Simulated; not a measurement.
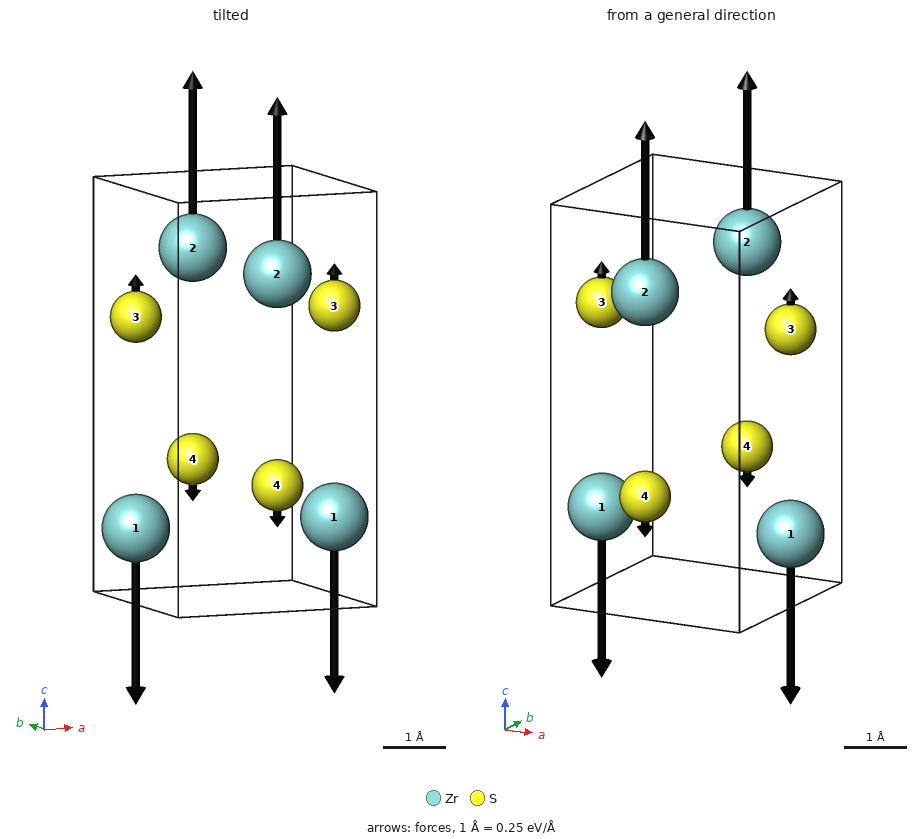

Drawn in the spheres-only manner and seen slightly off an axis and from a general direction. The simulation cell is drawn as a box. The arrows are the computed forces on the atoms.

System: ZrS. Theory: DFT PBE, scalar-relativistic, plane waves, PAW. Numerical settings: wavefunction cutoff 420 eV, 12×12×8 k-mesh, Gaussian smearing of 0.1 eV, no spin polarisation.

Question: Is this an equilibrium geometry?

Answer: No. The atoms still feel forces of up to about 0.6 eV/Å, far above a usual threshold of 0.01 to 0.03 eV/Å.

Question: Which atom has the biggest force on it?

Answer: Zr1 and Zr2, about 0.6 eV/Å.

The initial geometry was a structure as deposited in the Crystallography Open Database. The cell was then strained or its atoms displaced on purpose. It went into a calculation with the program.

The PBE single point behind this (4 atoms in its input) needed 24 s (wall time) on one thread (processor not recorded). Command: `dft run input.yaml --threads 1 --pin off --max-ram 1331MiB --backend cpu --events-out ev --progress --plain --runs-dir out`. The program was a development build.
